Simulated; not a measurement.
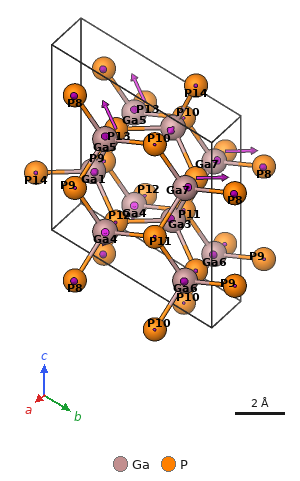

This is a relaxation of a defect cell of composition Ga$_{7}$P$_{8}$. The starting structure is drawn; purple arrows show the displacements, magnified 30 times.

The picture is a ball-and-stick view of the cell of the calculation, seen slightly off an axis.

Case: Ga vacancy (site b), charge +0, atoms relaxed at the host's cell.

The calculation used an electronic-structure code, DFT PBE, scalar-relativistic, plane waves, PAW.

Input file:
```yaml
crystal:
  lattice:
    - [0.0, 0.0, -6.3938254255]
    - [-3.881097461, -6.7222579915, 0.0]
    - [-3.881097461, 6.7222579915, 0.0]
  atoms:
    - { symbol: Ga, position: [0.5000496602, 0.1666666667, 0.3333333333] }
    - { symbol: Ga, position: [0.5000496602, 0.6666666667, 0.8333333333] }
    - { symbol: Ga, position: [0.5000496602, 0.6666666667, 0.3333333333] }
    - { symbol: Ga, position: [4.96602e-05, 0.3333333333, 0.1666666667] }
    - { symbol: Ga, position: [4.96602e-05, 0.3333333333, 0.6666666667] }
    - { symbol: Ga, position: [4.96602e-05, 0.8333333333, 0.1666666667] }
    - { symbol: Ga, position: [4.96602e-05, 0.8333333333, 0.6666666667] }
    - { symbol: P, position: [0.1259503398, 0.1666666667, 0.8333333333], spin: 0.25 }
    - { symbol: P, position: [0.1259503398, 0.1666666667, 0.3333333333] }
    - { symbol: P, position: [0.1259503398, 0.6666666667, 0.8333333333] }
    - { symbol: P, position: [0.1259503398, 0.6666666667, 0.3333333333] }
    - { symbol: P, position: [0.6259503398, 0.3333333333, 0.1666666667], spin: 0.25 }
    - { symbol: P, position: [0.6259503398, 0.3333333333, 0.6666666667], spin: 0.25 }
    - { symbol: P, position: [0.6259503398, 0.8333333333, 0.1666666667] }
    - { symbol: P, position: [0.6259503398, 0.8333333333, 0.6666666667], spin: 0.25 }
  host:
    lattice:
      - [3.881097461, 0.0, 0.0]
      - [-1.9405487305, 3.3611289958, 0.0]
      - [0.0, 0.0, 6.3938254255]
    atoms:
      - { symbol: Ga, position: [0.6666666667, 0.3333333333, 0.4999503398] }
      - { symbol: Ga, position: [0.3333333333, 0.6666666667, -4.96602e-05] }
      - { symbol: P, position: [0.6666666667, 0.3333333333, 0.8740496602] }
      - { symbol: P, position: [0.3333333333, 0.6666666667, 0.3740496602] }
basis:
  ecutwfc: 420
  xc_grid: 2
kpoints:
  mp_grid: { grid: [3, 3, 3], shift: [0.0, 0.0, 0.0] }
hamiltonian:
  xc: pbe
scf:
  occupations: { method: gaussian, width: 0.01 }
output:
  forces: true
  stress: false
  eigenvalues: true
  populations: true
  charged_corrections:
    defect_position: [0.50004966, 0.16666667, 0.83333333]
    epsilon: [[12.1749, 0.0, 0.0], [0.0, 12.1749, 0.0], [0.0, 0.0, 12.9625]]
  write_density: true
  write_potential: true
  elf: true
  volumetric_format: npy
magnetization:
  spin_polarized: true
relax:
  adjacent_minimum: "off"
  f_tol: 0.025
  max_steps: 45
```

Command:
```bash
dft run input.yaml --threads 4 --pin off --max-ram 10240MiB --backend cpu --events-out ev --progress --plain --runs-dir out
```

Question: Atoms of which element are displaced furthest, and by how much?

Answer: Phosphorus: up to 0.046 Å, against 0.019 Å for gallium.

Question: Describe the change and its energy.

Answer: The largest moves, 0.046 Å, are those of P12, P13 and P15. P15 goes roughly along [−1 2 1]. By element the largest moves are P 0.046 Å, Ga 0.019 Å. The cell doesn't change. Some distances before and after: Ga1–P9 2.392 → 2.406 Å, Ga6–P14 2.392 → 2.404 Å, Ga1–P12 2.381 → 2.388 Å. Bond angles that change, for instance: P13–Ga2–P15 109.2° → 111.9°. The energy falls by 8.1 meV per cell of the calculation in 3 accepted moves (4 points after the start). The largest force component goes from 0.12 to 0.013 eV/Å. The line search rejected the trial step at point 3 of the run, counted from 0.

Limits of the set-up: the periodic images lie only 6.4 Å apart, so the values are limited by the cell's size.

Timing: the PBE relaxation behind this (15 atoms in its input) needed 2.5 min of wall time on 4 threads of Intel Xeon at 2.5 GHz (Skylake/Cascade Lake), with a peak memory of 1.1 GiB. The machine was shared with other jobs. The program was a development build.
